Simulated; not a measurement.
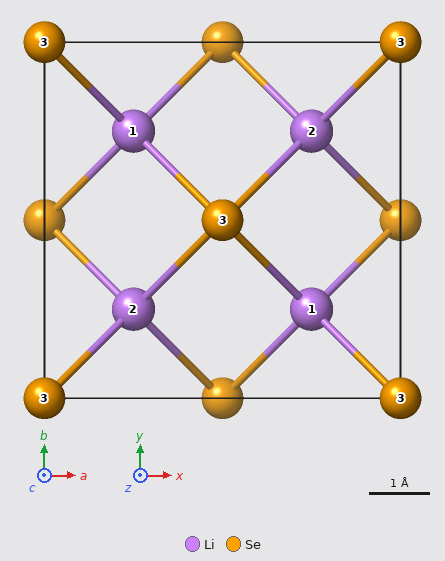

Solid Li2Se (Fm-3m): the cell is strained equally along x and y and separately along z, with the atoms kept at their fractional coordinates. x, y and z are the Cartesian axes of the input. The picture shows the reference cell. A ball-and-stick model of the conventional cell (4 times the calculation's cell), seen along the c axis. Lengths and directions refer to the drawn axes.

The calculation used DFT r2SCAN, scalar-relativistic, plane waves, PAW. (plane-wave cutoff 500 eV; k-point mesh 8 × 8 × 8; occupations gaussian; smearing width 0.05 eV; no spin polarisation). Energies (free energies at the smearing named) are counted from the cell as listed in its source, which wasn't relaxed.

```
Li Se
1.0
     0.00000    3.00250    3.00250
     3.00250    0.00000    3.00250
     3.00250    3.00250    0.00000
Li Se
2 1
Direct
  0.25000 0.25000 0.25000
  0.75000 0.75000 0.75000
  0.00000 0.00000 0.00000
```

> Give the energy at each point on a grid with rows −0.050, −0.025, 0.000, 0.025, 0.050 and columns −0.050, −0.025, 0.000, 0.025, 0.050 (strain along x and y; strain along z).

Rows: strain along x and y; columns: strain along z; values in meV/atom.

```tsv
	−0.050	−0.025	0.000	0.025	0.050
−0.050	44.5	30.6	22.8	20.8	24.1
−0.025	18.7	8.8	4.4	5.3	11.2
0.000	8.2	1.5	0.0	3.3	11.2
0.025	11.0	6.9	7.7	13.0	22.5
0.050	25.1	23.2	25.8	32.6	43.3
```

In pairs of (strain along x and y; strain along z): the lowest computed point lies at (0.000, 0.000) (0.0 meV/atom), the highest at (−0.050, −0.050) (44.5 meV/atom). The valley is tilted: raising the in-plane strain is made harder by raising the strain along z. Over the ranges scanned the energy rises more along the first axis, the in-plane strain. The pressure runs from −4.1 GPa at (0.050, 0.050) to 6.7 GPa at (−0.050, −0.050).

Run times: 23 of the runs behind this (r2SCAN single point; inputs of 3 atoms) took 3.4 to 8.5 s of wall time each (median 6.7 s), on one thread of Arm Neoverse N1 or Arm Neoverse V1. Launch command of the longest: `dft run input.yaml --threads 1 --pin off --max-ram 2560MiB --backend cpu --events-out ev --progress --plain --runs-dir out`. The hosts were shared, so the times are rough. The program was a development build.
